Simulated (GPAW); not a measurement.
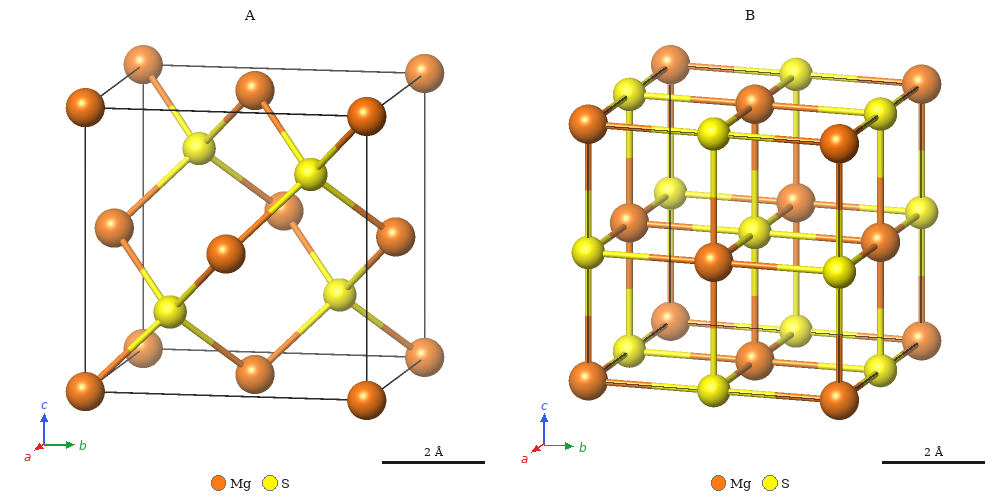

Two structures of MgS, each relaxed (cell and atoms) at zero pressure; conventional cells in solid outline, small ones repeated, each panel with its own scale. Alike in all runs: GPAW 26.7.0; functional PBEsol; potentials PAW data sets generated in the run's folder for this functional; cutoff 800 eV; occupations fermi-dirac, width 0.05 eV; no spin polarisation; no spin-orbit coupling.

Give the type and space group of each panel.

Answer. A: zinc blende type, F-43m; B: rock salt (NaCl type), Fm-3m.

Which of these is lowest in energy, and how far above it do the others lie?

Answer. B, then A (+79 meV/atom), static energies at zero smearing.

Collect the results in a table.

Answer.
| panel | space group | E − E(lowest) (meV/atom) | volume (Å³/atom) | gap (eV) |
| --- | --- | --- | --- | --- |
| B | Fm-3m | 0 | 17.4 | 2.87 |
| A | F-43m | 79 | 22.6 | 3.31 |

The starts are database entries or structure types tried for this composition, and the most stable form need not be among them. Gaps are the least found among the computed k-points; where the band edges lie elsewhere, the true gap is smaller, at times by an eV.

Caveat: the grids may change between steps; semilocal functionals give gaps below the measured ones.

Time and hardware: of two timed runs behind this (PBEsol cell relaxation; inputs of 2 atoms), the shorter took 53 s of wall time and the longer 56 s, on one thread of Arm Neoverse V1 or Intel Xeon Platinum 8488C (Sapphire Rapids). The hosts were shared, so the times are rough.
